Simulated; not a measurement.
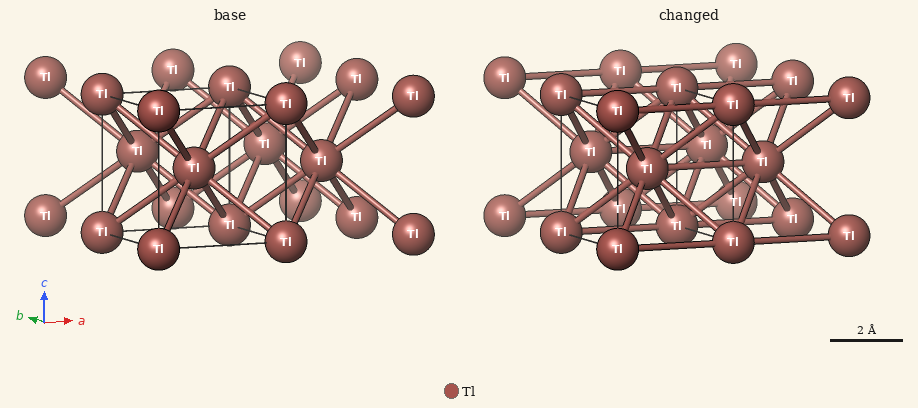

Left: a symmetric starting cell of Tl. Right: the same structure after one change, at the same scale. The picture is a ball-and-stick view of the conventional cell (2 times the calculation's cell), repeated 2 × 2 × 1 with one cell outlined, seen slightly off an axis. Lengths and directions refer to the drawn axes.

All numbers below come from DFT PBE, scalar-relativistic, plane waves, PAW. (plane-wave cutoff 420 eV; k-point mesh 14 × 14 × 14; occupations gaussian; smearing width 0.1 eV; no spin polarisation)

> Which change leads from the left to the right?

The cell is strained by −9.2 % along a and −0.2 % across it (volume −9.5 %), the atoms keeping their fractional coordinates. No relaxation follows. The starting cell wasn't computed here and needn't be at equilibrium, so the pressure needn't be due to the change alone.

> What does the change do?

The pressure is 7.2 GPa (not all of it need come from the change, since the unchanged cell can be under pressure at this level too). The principal stresses (compression positive) are 8.1 GPa along a and 6.7 GPa across it. All forces vanish by symmetry. Near-neighbour distances before and after: Tl–Tl 3.882 → 3.526 Å, Tl–Tl 3.362 → 3.258 Å. The space group (tolerance 0.01 Å) goes from Im-3m (No. 229) to I4/mmm (No. 139).

The PBE single point behind this needed 4 s of wall time on one thread (processor not recorded). The program was a development build.
